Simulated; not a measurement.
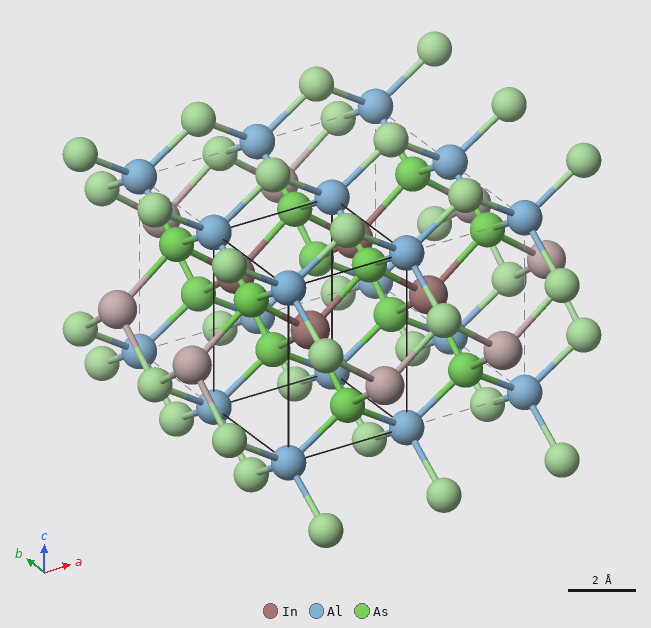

Ball-and-stick model, viewed from a general direction. Solid lines give the conventional unit cell, repeated here 2×2×1 times. Neighbours across the faces are drawn wherever a bond reaches them, in fainter colours.

In words:

- The solid is AlInAs2.
- Space group P-4m2 (No. 115), lattice primitive tetragonal.
- Cell content: 1 Al, 1 In, 2 As, that is 1 formula unit.
- Each In atom has four As in a tetrahedral arrangement at about 2.7 Å around it. Around each Al lie four As in a tetrahedral arrangement at about 2.5 Å. Each As atom has two In and two Al in a distorted tetrahedral arrangement (about 2.7 Å to In, 2.5 Å to Al) around it.
- The bonds build a three-dimensional framework.

Its origin is a structure listed in the Materials Project, with elements exchanged, so it need not be a known form of the compound. Relaxation method: DFT PBE, scalar-relativistic, plane waves, PAW.

Run time: the PBE cell relaxation behind this (4 atoms in its input) took 29 s (wall time) on one thread of Intel Xeon 6975P-C (Granite Rapids), with a peak memory of 0.49 GiB. The host was shared, so the time is rough. The program was a development build.
